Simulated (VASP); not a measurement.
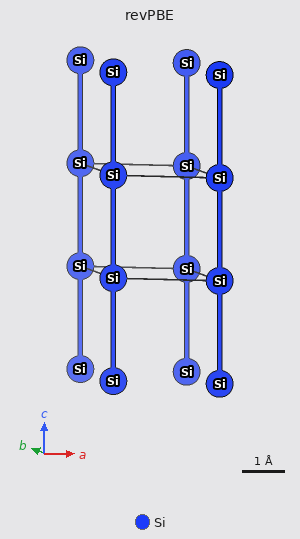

Crystalline Si (set up in P6/mmm), relaxed (cell and atoms) with several functionals. The picture shows the result with revPBE. The picture is a ball-and-stick view of the cell of the calculation, seen slightly off an axis.

Computed with VASP 6.6.1: VASP PAW PBE potentials, recommended; VASP PAW LDA potentials, recommended (each functional with its own set). (plane-wave cutoff 600 eV; k-point mesh 12 × 12 × 11; occupations fermi-dirac; smearing width 0.05 eV; no spin polarisation)

```
 functional  volume (Å³/atom)  a (Å)  c (Å)
     revPBE            15.142  2.638  2.513
 optB88-vdW            15.509  2.666  2.520
     PBEsol            14.751  2.615  2.491
       AM05            14.561  2.602  2.483
       RPBE                 ?      ?      ?
        LDA            14.546  2.602  2.480
  vdW-DF-cx            14.959  2.629  2.500
     r2SCAN            14.885  2.623  2.499
        PBE            15.032  2.632  2.506
       SCAN            14.656  2.615  2.476
       BLYP            16.369  2.716  2.562
rev-vdW-DF2            15.130  2.640  2.506
       PW91            15.170  2.642  2.510
```

Estimate the missing row from the others, and compare with the calculation.

Answer. With RPBE the volume falls between PW91 (15.170) and optB88-vdW (15.509). The calculation gives 15.185 Å³/atom (a = 2.641 Å, c = 2.513 Å). In order of volume: LDA < AM05 < SCAN < PBEsol < r2SCAN < vdW-DF-cx < PBE < rev-vdW-DF2 < revPBE < PW91 < RPBE < optB88-vdW < BLYP; the spread is 12.5 %.

Timing: 13 timed runs behind this took 11 to 88 s of wall time each (median 19 s), on one MPI rank of AMD EPYC 9R45 (Zen 5). For example: LDA cell relaxation, 11 s; PBE cell relaxation, 12 s; RPBE cell relaxation, 17 s; vdW-DF-cx cell relaxation, 29 s; rev-vdW-DF2 cell relaxation, 46 s; SCAN cell relaxation, 88 s. Launch command: `mpirun -np 1 vasp_std > vasp.out`. Each time covers all that its run computed. The hosts were shared with other jobs, which can slow a run.
